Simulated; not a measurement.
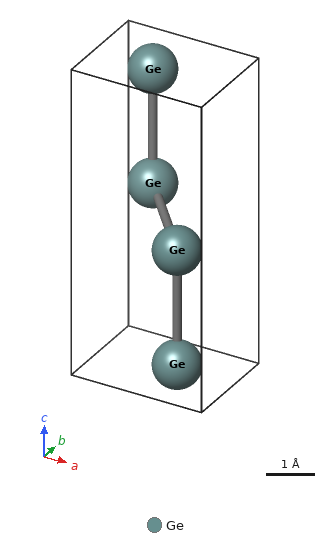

**Figure 1.** The structure (ball-and-stick view of the cell of the calculation, seen slightly off an axis). An atom can appear more than once, as a periodic image. Near neighbours in the periodic cell (some may lie outside the picture): Ge has 4 Ge at 2.45 to 2.47 Å.

# Single-point calculation of Ge

- system: Ge (Cmcm, 4 atoms in the cell)
- method: DFT r2SCAN, scalar-relativistic, plane waves, PAW, no spin polarisation

The structure derives from a Materials Project entry. It belongs to a series of runs on one base structure; here: strain +0.0050 x Voigt [0, 1, 0, 0, 0, 0], atoms carried along.

**Log**
```
Engine: dft, aarch64-unknown-linux-gnu
Pseudopotentials: kind: paw
Pseudopotential: Ge, paw, valence charge 14, recommended cutoff 500 eV (meta_gga), Ge.paw
Functional definition: r2SCAN
  parameter k0 = 0.174
  parameter k1 = 0.065
  parameter a1 = 4.9479
  exchange = r2scan_x(k0 = k0, k1 = k1, a1 = a1)
  correlation = r2scan_c
Crystal: 4 atoms, lattice volume = 91.747 Å³
Basis set: ecut = 500 eV, 2319 PW (Γ), exchange–correlation on 120×120×200 points (64 copies of the dense FFT grid, shifted against one another)
Bands: 34, of which v1, the nominal top of the filled ones, is band 28 counted from 1 (27 counted from 0)
Symmetry: 8 space group operations
Space group: Cmcm (ITA 63), of the structure as read, at distance tolerance 4.5e-5 Å
k-points: 172 of 864
Non-local potential: Ge, projectors of the file, l = 0: 2, l = 1: 2, l = 2: 3, l = 3: 1
PAW form: soft (Blöchl's): semilocal exchange-correlation on the pseudo side does not see the compensation charge
PAW frozen core: Ge, regenerated for the run's functional (the file was generated under x = pbe(κ = 0.804, μ = 0.2195149727645171), c = pbe(β = 0.06672455060314922))
PAW one-centre angular grid: Ge, 590 points (default); XC on 160 Gauss nodes
Initial density: superposition of atomic densities (neutral atoms: chi_scale 0, normalization atom), corrected by the library's trained network
Initial wavefunctions: pseudopotential atomic-orbital guess
Functional: x = r2scan, c = r2scan; τ floored in thin density (d = 2e-4 eV/Å³)
SCF iter   1: F=—  HF=-17211.537645 eV  |F-HF|=—  |Δ(HF+E_count)|=         —  Δρ=6.56e-3  dr2=1.32e-2  dr2_τ=8.71e-3  ethr=1.77e-3  ⟨swp⟩=6.3  Hψ=22559  notcnv=0  defer=2
preconditioner: auto → Kerker (q_TF=auto, 2.513 Å⁻¹)  [metal: Δε(μ)=0.017 eV  Ē_g=23.499 eV  σ=0.030 eV  W_gap=0.32  n_scr=22 (ndim 8)  ℏωp=29.0 eV  f_vac=0.075  D(μ)=0.10/eV (n_scr^D=0)]
SCF iter   2: F=—  HF=-17211.555675 eV  |F-HF|=—  |Δ(HF+E_count)|=   1.80e-2  Δρ=1.80e-3  dr2=1.25e-3  dr2_τ=5.06e-5  ethr=2.35e-5  ⟨swp⟩=2.0  Hψ=12832  notcnv=0  defer=244
preconditioner: auto → Resta (q_TF=auto, 2.513 Å⁻¹)  ε∞=2.5  [insulator: Δε(μ)=0.049 eV  Ē_g=23.346 eV  σ=0.030 eV  W_gap=0.75  n_scr=22 (ndim 8)  ℏωp=29.0 eV  f_vac=0.074  D(μ)=0.05/eV (n_scr^D=0)  ε∞_Penn≈2.5]
SCF iter   3: F=—  HF=-17211.555705 eV  |F-HF|=—  |Δ(HF+E_count)|=   3.08e-5  Δρ=1.24e-3  dr2=5.29e-4  dr2_τ=4.92e-6  ethr=2.23e-6  ⟨swp⟩=2.0  Hψ=9248  notcnv=0  defer=244
SCF iter   4: F=—  HF=-17211.555743 eV  |F-HF|=—  |Δ(HF+E_count)|=   3.74e-5  Δρ=6.25e-5  dr2=3.10e-6  dr2_τ=8.56e-8  ethr=9.44e-7  ⟨swp⟩=2.0  Hψ=6866  notcnv=0  defer=244
SCF iter   5: F=—  HF=-17211.555742 eV  |F-HF|=—  |Δ(HF+E_count)|=   7.43e-7  Δρ=1.86e-5  dr2=2.89e-7  dr2_τ=4.53e-9  ethr=5.53e-9  ⟨swp⟩=2.0  Hψ=10421  notcnv=0  defer=244
SCF iter   6: F=-17211.555742 eV  HF=-17211.555742 eV  |F-HF|=1.85e-9  |Δ(HF+E_count)|=   1.09e-7  Δρ=2.88e-6  dr2=8.73e-9  dr2_τ=1.40e-10  ethr=1.79e-10  ⟨swp⟩=12.8  Hψ=40637  notcnv=0
SCF 1 converged in 6 iterations: F = -17211.555742 eV  dr2 = 8.73e-9
  greatest PAW one-centre occupation: 0.998 electrons in one spin orbital (limit 2), on the Ge atom at site 3 (counted from 0), in its partial waves of l = 2
```

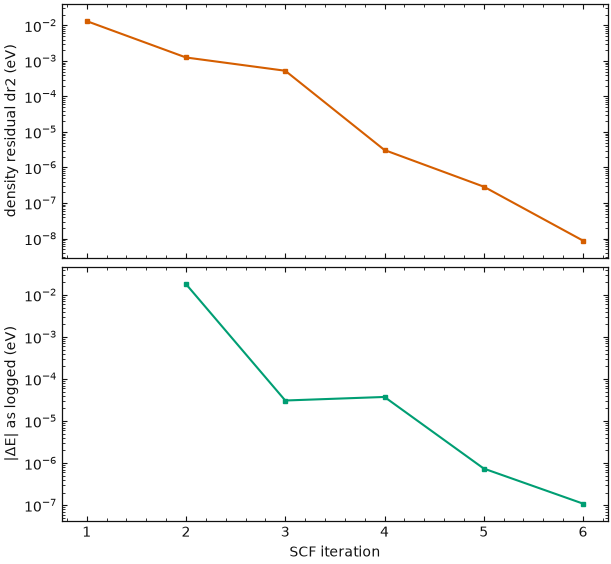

**Figure 2.** Convergence of the self-consistent field: density residual dr2 and size of the energy change against the SCF iteration. The residual falls at every step.

```
SCF converged after 6 iterations
Free energy (F): -17211.555742 eV
Harris-Foulkes:  -17211.555742 eV  (|F-HF|=1.85e-9)
Internal energy: -17211.555720 eV  (E = F + TS)
E sigma→0 (E₀):  -17211.555731 eV
Entropy (-TS):   -0.000023 eV (-0.006 meV/atom)
Fermi energy:    8.419368 eV
--- Per-component energies (eV) ---
  E_band       = -643.847279
  E_kinetic    = 443.717026
  E_local      = -9940.215083  (includes V_loc(G=0)·N_el)
  E_nonlocal   = 1679.959275
  E_hartree    = 4365.768859
  E_xc         = -276.210065
  E_vxc        = -271.352690  (∫ρ·V_xc dr)
  E_paw        = -8136.605618  (= ΣΔE_a)
  E_vpaw       = -1302.738700  (= ΣTr[D̂ρ^β])
  E_aug_tail   = 0.000064  (compensation charges beyond the density's cutoff)
  E_vtau       = 15.241403  (kinetic-family band-sum trace: ∫τ·v_τ [+ j·A + Jᵃ·Aᵃ] dr)
  E_ewald      = -5343.627113
  E_core_change = -4.343063  (= ΣΔE_core)
  E_smearing   = -0.000023  (= −TS)
  E_closure    = -0.000000  (closes the sum)
  Σ components = -17211.555742   (vs F -17211.555742, Δ=0.00e0)
--- Forces (eV/Å), atoms counted from 1 ---
  atom   1  Ge     0.00000000    -0.03397409    -0.02483770
  atom   2  Ge    -0.00000000     0.03397409    -0.02483770
  atom   3  Ge     0.00000000    -0.03397409     0.02483770
  atom   4  Ge    -0.00000000     0.03397409     0.02483770
  max |Σ_I F_I| component: 1.04e-17 eV/Å
--- Stress (GPa, compression-positive) ---
       -0.142309       0.000000       0.000000
        0.000000      -0.872376       0.000000
        0.000000       0.000000      -0.043806
  P = ⅓ Tr σ = -0.3528 GPa (-3.528 kbar)
--- Band table (eV; the first three rows and the last of 172) ---
  k-point 0: bands = ["-17.2315", "-17.2281", "-17.1924", "-17.1913", "-17.1873", "-17.1791", "-17.1630", "-17.1626", "-17.1078", "-17.1068", "-16.9786", "-16.9773", "-16.9667", "-16.9505", "-16.9495", "-16.9454", "-16.9238", "-16.9230", "-16.8980", "-16.8946", "-5.0027", "-2.8595", "0.3998", "6.6936", "6.7138", "8.0890", "8.3761", "8.3938", "8.4428", "8.6220", "10.6589", "10.7034", "11.2128", "13.0607"]
  k-point 1: bands = ["-17.2295", "-17.2261", "-17.1959", "-17.1922", "-17.1912", "-17.1797", "-17.1577", "-17.1575", "-17.1115", "-17.1106", "-16.9758", "-16.9747", "-16.9660", "-16.9519", "-16.9505", "-16.9473", "-16.9217", "-16.9216", "-16.8997", "-16.8964", "-4.9151", "-3.1385", "0.8563", "6.6244", "6.7718", "6.7913", "8.1896", "8.2080", "8.5341", "9.7174", "10.8474", "10.8923", "11.3340", "12.8601"]
  k-point 2: bands = ["-17.2238", "-17.2203", "-17.2053", "-17.2018", "-17.1881", "-17.1814", "-17.1467", "-17.1465", "-17.1212", "-17.1205", "-16.9687", "-16.9682", "-16.9638", "-16.9555", "-16.9541", "-16.9525", "-16.9174", "-16.9159", "-16.9045", "-16.9014", "-4.6557", "-3.6961", "1.9415", "4.9356", "6.9972", "7.0172", "7.7814", "7.8007", "8.8027", "9.7092", "11.2856", "11.3320", "12.3845", "12.4350"]
  k-point 171: bands = ["-17.2391", "-17.2391", "-17.2235", "-17.2235", "-17.1598", "-17.1598", "-17.0975", "-17.0975", "-17.0777", "-17.0777", "-17.0277", "-17.0277", "-16.9912", "-16.9912", "-16.9690", "-16.9690", "-16.9005", "-16.9005", "-16.8798", "-16.8798", "-2.3601", "-2.3601", "0.5211", "0.5211", "4.3969", "4.3969", "5.8902", "5.8902", "10.0657", "10.0657", "12.8176", "12.8176", "13.3301", "13.3301"]
```

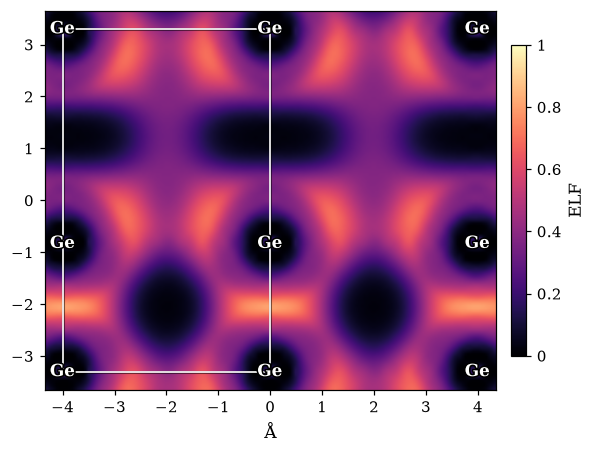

**Figure 3.** Electron localisation function on the (010) plane of the conventional cell. Atoms in the plane: Ge. Ge–Ge (2.47 Å): the ELF peaks at about 0.80 between the atoms, which marks a shared electron pair. The plotted fields are those of the smooth pseudo-waves, so they aren't physical inside the PAW spheres.

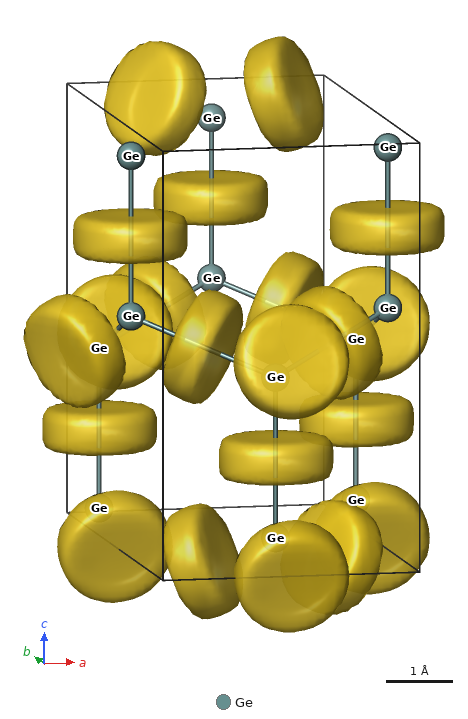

**Figure 4.** Isosurface of the ELF at 0.55 (yellow), seen slightly off an axis. Core shells and regions of very low density are left out. Sticks mark near contacts. The outline is the cell set on symmetry axes. The ELF exceeds this value in 16 regions between bonded Ge–Ge atoms (shared pairs), counted in one cell of 8 atoms.

The run was set up as follows.

**Input file**
```yaml
crystal:
  lattice:
    - [3.9956487021, 0.0, 0.0]
    - [-1.9978243511, 3.477634947, 0.0]
    - [0.0, 0.0, 6.602710985]
  atoms:
    - { symbol: Ge, position: [0.6666666667, 0.3333333333, 0.0629814343] }
    - { symbol: Ge, position: [0.3333333333, 0.6666666667, 0.5629814343] }
    - { symbol: Ge, position: [0.6666666667, 0.3333333333, 0.4370185657] }
    - { symbol: Ge, position: [0.3333333333, 0.6666666667, 0.9370185657] }
basis:
  ecutwfc: 500
kpoints:
  mp_grid: { grid: [12, 12, 6] }
hamiltonian:
  xc: r2scan
scf:
  occupations: { method: gaussian, width: 0.03 }
output:
  forces: true
  stress: true
  eigenvalues: true
  write_density: true
  write_potential: true
  elf: true
  volumetric_format: npy
```

Launch command:
```bash
dft run input.yaml --threads 1 --pin off --max-ram 2560MiB --backend cpu --events-out ev --progress --plain --runs-dir out
```

**Summary**

```tsv
quantity	value
outcome	converged
space group (tolerance 0.01 Å)	Cmcm (63)
electrons treated	56
free energy	−17211.5557 eV
Fermi energy	8.419 eV
gap on the k-point mesh	0.05 eV
pressure	−0.35 GPa
largest force (length of the vector)	0.042 eV/Å
hardware	1 thread of Arm Neoverse V1, 24 GiB of memory available, shared host
wall time	83 s
peak memory	0.84 GiB
```
